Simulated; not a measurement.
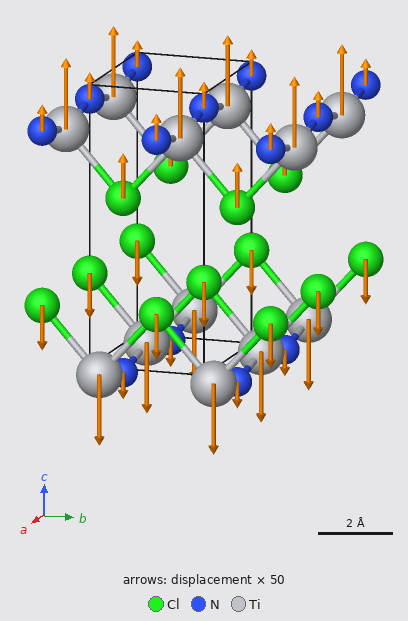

A relaxation of crystalline TiNCl (set up in Pmmn). The starting structure is drawn; orange arrows show the displacements, magnified 50 times.

Style: ball-and-stick. Shown: the cell of the calculation, repeated 2 × 2 × 1 with one cell outlined, slightly off an axis.

The start goes back to a measured structure.

Computed with DFT, PAW plane waves, PBE. Settings: plane-wave cutoff 420 eV; k-point mesh 5 × 6 × 3; occupations gaussian; smearing width 0.0105 eV; collinear spin; atoms relaxed in a fixed cell; at most 60 steps.

### Which element moves most?

Titanium: up to 0.040 Å, against 0.025 Å for chlorine.

### What did the optimiser do to the structure, and how much energy did it gain?

After 4 geometry steps the energy has fallen by 34.7 meV per cell of the calculation. Largest force component: 0.77 eV/Å at the start, 0.0013 eV/Å at the end. The largest moves, 0.040 Å, are those of Ti atoms. By element the largest moves are Ti 0.040 Å, Cl 0.025 Å, N 0.015 Å. The cell doesn't change. Among the contacts that change: Ti–Ti 3.034 → 2.993 Å, N–Ti 2.033 → 2.001 Å, Cl–Ti 2.456 → 2.467 Å, N–Ti 2.033 → 2.029 Å. Among the angles between lasting bonds that change: N–Ti–N 108.6° → 111.2°, Ti–N–Ti 108.6° → 111.2°. The space group stays Pmmn (No. 59). The program noted that the starting moments weren't kept. The run took of the order of 4 core-minutes on a shared host.
